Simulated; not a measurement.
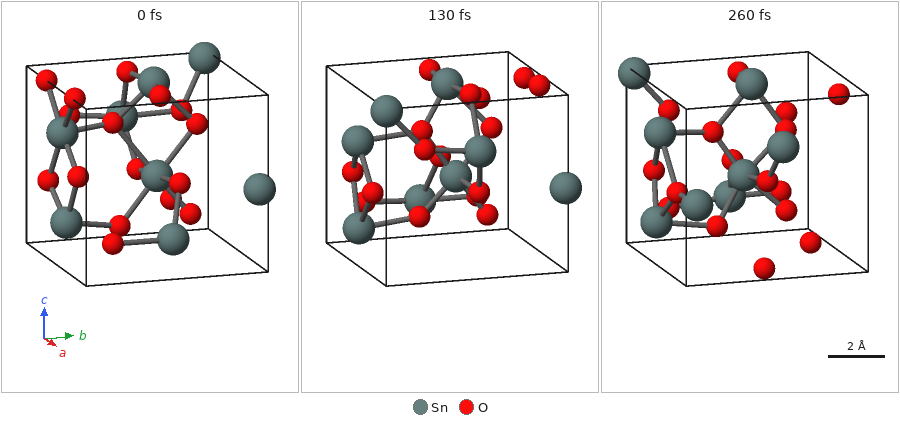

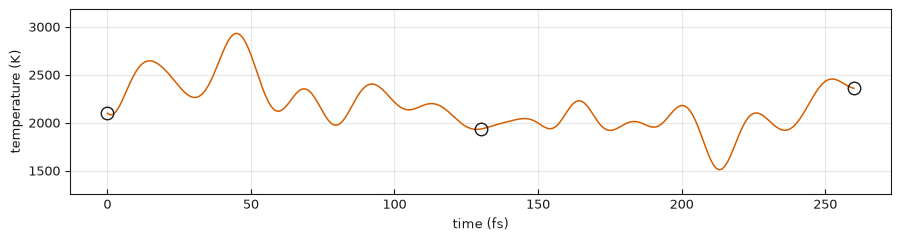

Molecular dynamics of a 24-atom cell of SnO$_{2}$, 260 fs long. It starts from the last geometry of an earlier run, with fresh velocities. Frames and the history of the run. Style: ball-and-stick. Shown: the simulation cell, slightly off an axis. Atoms that leave the cell re-enter on the other side. Bonds to atoms that aren't drawn are left out.

All numbers below come from DFT PBE, scalar-relativistic, plane waves, PAW. Run with plane-wave cutoff 420 eV; k-point mesh 2 × 2 × 2; Fermi-Dirac smearing 0.3 eV; low-accuracy preset; volume 1.05 times that of the reference cell; Nosé-Hoover thermostat (NVT); set temperature 2100 K; time step 1 fs; thermostat time 50.0 fs.

> Describe the run.

Root-mean-square distances from the starting positions over the second half, with the common drift of all atoms taken out: O 0.57 Å, Sn 0.56 Å. Against the typical shortest distance between atoms in the first frame, about 1.9 Å these are large excursions, but over 260 fs one can't yet tell strong vibration from the start of diffusion. Over the second half the temperature averages 2032 K (spread ±194 K). The potential energy in the second half lies on average 173 meV per atom below the first frame. The first frame is far from relaxed (forces up to 8.3 eV/Å), so much of the motion is the structure settling. The conserved quantity stays between −0.42 and 0 meV per atom of its start. A straight-line fit has a slope that amounts to −0.11 meV per atom over 260 fs (under 0.1 % of the mean kinetic energy), its mean offset in the second half is 0.1 %, and the ripple about the line is 0.2 % of the kinetic energy's fluctuation. With a drift under 2 % and a ripple under 7 %, the integration is accurate.

Limits of the set-up: the program's low-accuracy preset was used.

PAW datasets: the set soft_1.

The PBE dynamics run behind this (24 atoms in its input) took 35 min of wall time on 2 threads of Arm Neoverse V1, with a peak memory of 1 GiB. Launch command: `dft run input.yaml --threads 2 --pin off --max-ram 5120MiB --backend cpu --events-out ev --progress --plain --runs-dir out`. The host was shared, and the program was a development build.
